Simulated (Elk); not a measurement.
Take the following structure.

```cif
data_structure
_symmetry_space_group_name_H-M 'P 1'
_symmetry_Int_Tables_number 1
_cell_length_a 4.9361
_cell_length_b 4.9361
_cell_length_c 4.9361
_cell_angle_alpha 90.000
_cell_angle_beta 90.000
_cell_angle_gamma 90.000
_cell_volume 120.26
loop_
_atom_site_label
_atom_site_type_symbol
_atom_site_fract_x
_atom_site_fract_y
_atom_site_fract_z
_atom_site_occupancy
Tm1 Tm 0.00000 0.00000 0.00000 1
Tm2 Tm 0.00000 0.50000 0.50000 1
Tm3 Tm 0.50000 0.00000 0.50000 1
Tm4 Tm 0.50000 0.50000 0.00000 1
```

> What would you see if this were drawn?

The element is thulium. Space group: Fm-3m (No. 225). Lattice: face-centred cubic. The arrangement is known as face-centred cubic (Cu type). The cell holds four atoms. Each Tm atom is coordinated by twelve Tm in a cuboctahedral arrangement at 3.49 Å. The bonds build a three-dimensional framework.

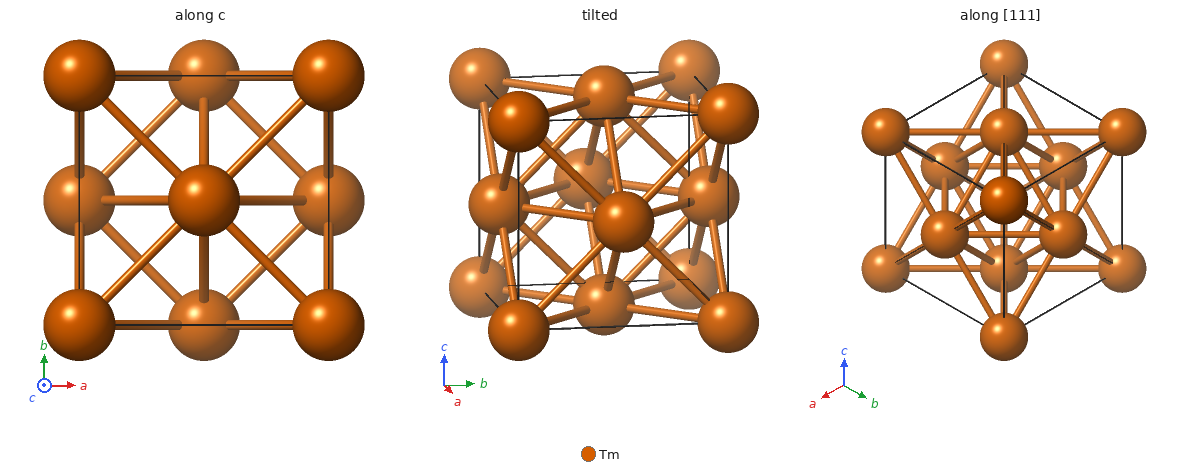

Crystal structure, ball-and-stick style, seen along the c axis, slightly off an axis and along [111]. The box is the conventional unit cell; atoms on or close to its faces, edges and corners are drawn wherever they repeat.

The structure comes from a structure listed in the Materials Project. Earlier steps of the study may have refined or changed the cell and positions. It went into a calculation with Elk.

The Elk run behind this took 92 s (wall time) on one thread (processor not recorded). The command was `OMP_NUM_THREADS=1 elk`.
